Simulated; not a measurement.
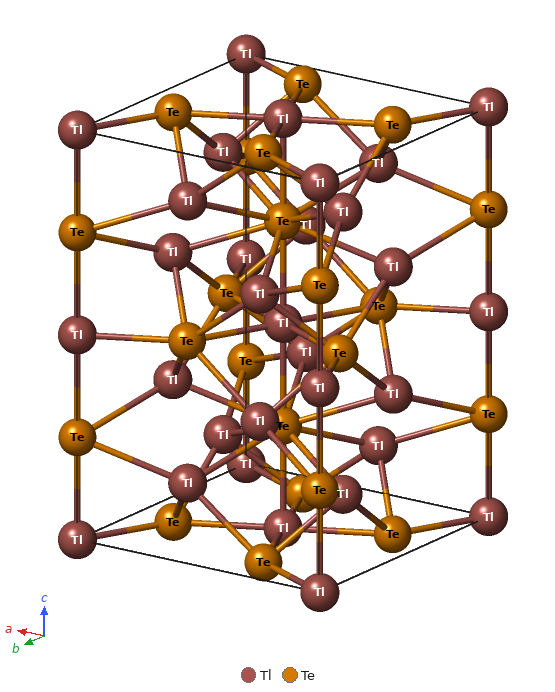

The figure gives a ball-and-stick picture of the atoms, viewed from a general direction. The conventional unit cell is drawn as a box. Cell: a = 9.039 Å, b = 9.039 Å, c = 13.197 Å, α = 90.00°, β = 90.00°, γ = 90.00°.

Caption:

The material is Tl5Te3. It is body-centred tetragonal, space group I4/mcm (No. 140). In the cell are 20 Tl, 12 Te, which makes 4 formula units. Counting contacts within bonding distance, the coordination numbers are Tl 5 to 6 (mean 5.2) and Te 8 to 10 (mean 8.7).

The structure was taken from a structure as deposited in the Crystallography Open Database. The geometry was optimised with DFT PBE, scalar-relativistic, plane waves, PAW.

Cost: the PBE cell relaxation behind this (16 atoms in its input) took 2.9 min (wall time) on one thread of Intel Xeon 6975P-C (Granite Rapids), with a peak memory of 1.8 GiB. The host was shared, so the time is rough. The program was a development build.
